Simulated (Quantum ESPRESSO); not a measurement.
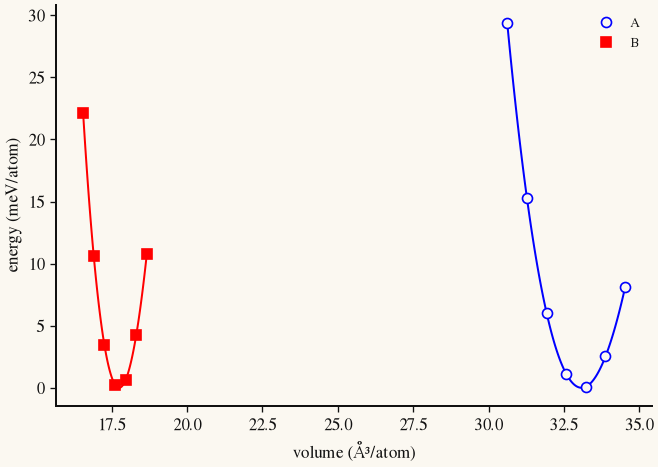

The figure compares two calculations of the energy against volume, each curve from its own zero. The first is for BaS, space group Fm-3m (No. 225).

The cell holds 2 atoms.

How it was computed, with Quantum ESPRESSO 7.5: plane-wave DFT, no spin polarisation; energies at scaled volumes of the given cell, shape and fractions fixed, counted from the fit's minimum, third-order Birch-Murnaghan fit. Level: r2SCAN.

k mesh 5×5×5; occupations Fermi–Dirac; smearing width 0.05 eV; potentials SG15 PBE 1.2; wave cutoff 707.5 eV; density cutoff 2830 eV.

In the second, Ba is replaced by Mg on all its sites, which gives MgS in the same structure. The second calculation uses wave cutoff 952.399 eV.

Which of A and B is the second calculation, and what did the change do?

B. The equilibrium volume falls from 33.09 to 17.75 Å³/atom (−46 %) and the bulk modulus rises from 44.5 to 78.8 GPa (+77 %).

For both, limits of the calculation: potentials made for another functional.

V0 and the bulk modulus come from third-order Birch–Murnaghan fits.

Run times: of two timed runs behind this (r2SCAN equation of state; inputs of 2 atoms), the shorter took 5.3 min of wall time and the longer 15 min, on 2 to 4 MPI ranks of Arm Neoverse V1 or Arm Neoverse V2. Launch command of the longer: `OMP_NUM_THREADS=1 mpirun -n 2 pw.x -nk 2 -in pw.in > pw.out`. The hosts were shared with other jobs.
